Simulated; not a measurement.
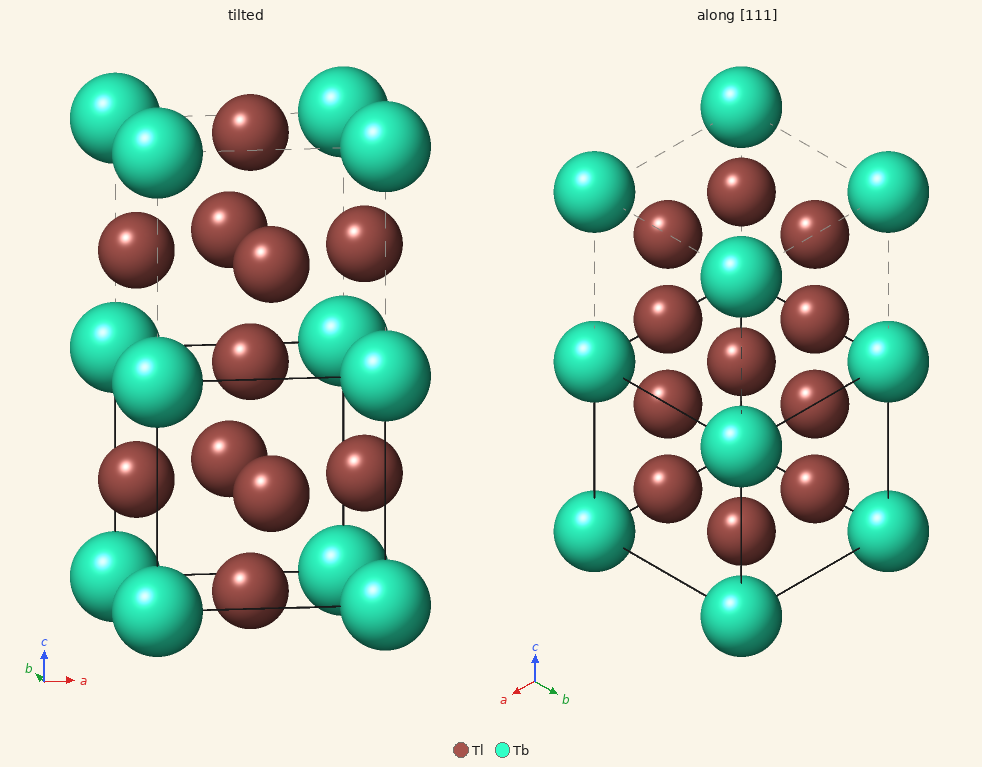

Crystal structure, spheres-only style, seen slightly off an axis and along [111]. A 1×1×2 array of cells is drawn; the conventional unit cell has the solid edges.

The stoichiometry is TbTl₃. The structure has Pm-3m (No. 221) symmetry and a primitive cubic lattice. This arrangement goes by the name Cu₃Au (L1₂) type. One cell contains 1 Tb, 3 Tl, 4 atoms in all. Tl is linked to eight Tl and four Tb in a cuboctahedral arrangement. The neighbours of Tb are twelve Tl in a cuboctahedral arrangement.

The model is a structure as deposited in the Crystallography Open Database, scaled to 104.1 % of the listed volume; its atoms and cell weren't optimised. The program was used for an electronic-structure calculation on it.

Run time: the run behind this (8 atoms in its input) took 1.8 min on one thread (processor not recorded). The program was a development build.
